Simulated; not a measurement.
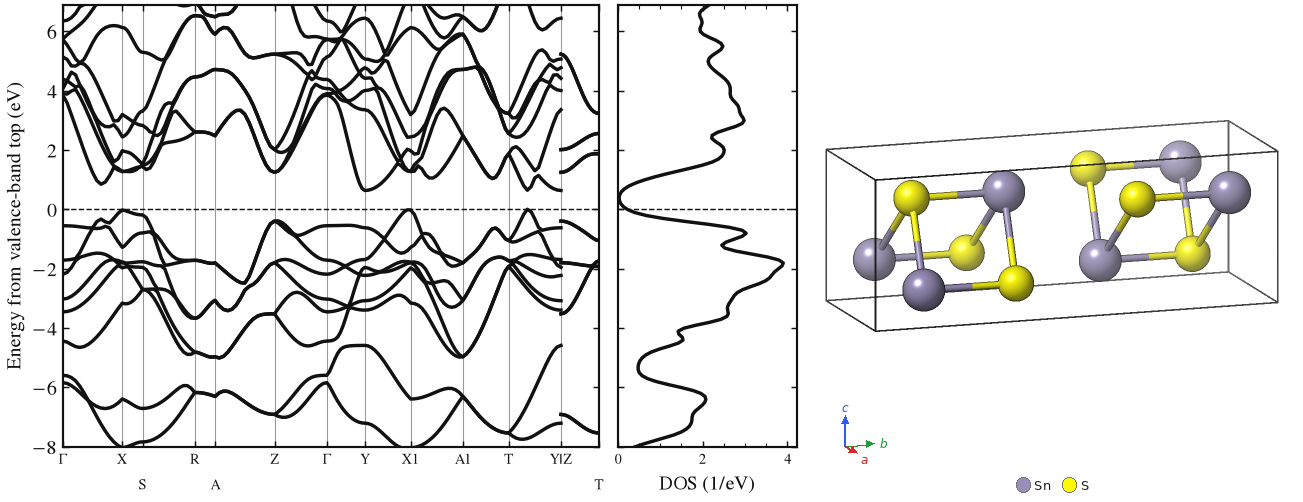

Band structure and density of states, beside the structure. Energies are counted from the top of the valence band. The DOS curve is built from the levels of the k mesh with Gaussians 0.55 eV wide, which also blur the band edges; ripples of that width can come from the mesh.

System: SnS, space group Cmcm (No. 63), 4 atoms in the primitive cell.

```
Sn S
1.0
     2.07400   -5.74000    0.00000
     2.07400    5.74000    0.00000
     0.00000    0.00000    4.17700
Sn S
2 2
Direct
  0.12000 0.88000 0.75000
  0.88000 0.12000 0.25000
  0.34900 0.65100 0.75000
  0.65100 0.34900 0.25000
```

Level of theory: PBE, built-in PAW polarizable, no spin polarisation, no spin-orbit coupling, 7×7×7 k mesh, 420 eV cutoff, Fermi-Dirac smearing of 0.05 eV.

Question: What does the band structure say about the gap?

Answer: The material is gapped. The gap along this path is 0.63 eV, from the valence-band top between T and Y to the conduction-band bottom at Y; the smallest direct gap, between T and Y, is only slightly larger at 0.64 eV. At X the top valence band lies only 0.02 eV lower.

Question: What are the direct gaps at Z, X1 and Y?

Answer: The direct gaps are 1.64 eV at Z, 1.29 eV at X1 and 1.26 eV at Y.

Question: How much do the top valence band and the lowest conduction band disperse along the path?

Answer: The top valence band spans 2.5 eV and the lowest conduction band 3.2 eV.

The cell was measured hot, at 905 K. Spin-orbit coupling is left out, which matters for Sn. LDA, GGA and most meta-GGA functionals understate gaps. Measurements of this composition are mostly on another form, of space group No. 62. In reduced coordinates of the cell that was run, X is (0.283, 0.283, 0), S is (0, 0.5, 0), R is (0, 0.5, 0.5), A is (0.283, 0.283, 0.5), Z is (0, 0, 0.5), Y is (−0.5, 0.5, 0), X1 is (−0.283, 0.717, 0), A1 is (−0.283, 0.717, 0.5) and T is (−0.5, 0.5, 0.5).

Cost: the PBE band structure behind this (4 atoms in its input) took 18 s of wall time on 2 threads of Arm Neoverse V1, with a peak memory of 0.54 GiB. Launch command: `dft run input.yaml --threads 2 --pin off --max-ram 5120MiB --backend cpu --events-out ev --progress --plain --runs-dir out`. The host was shared with other jobs. The program was a development build.
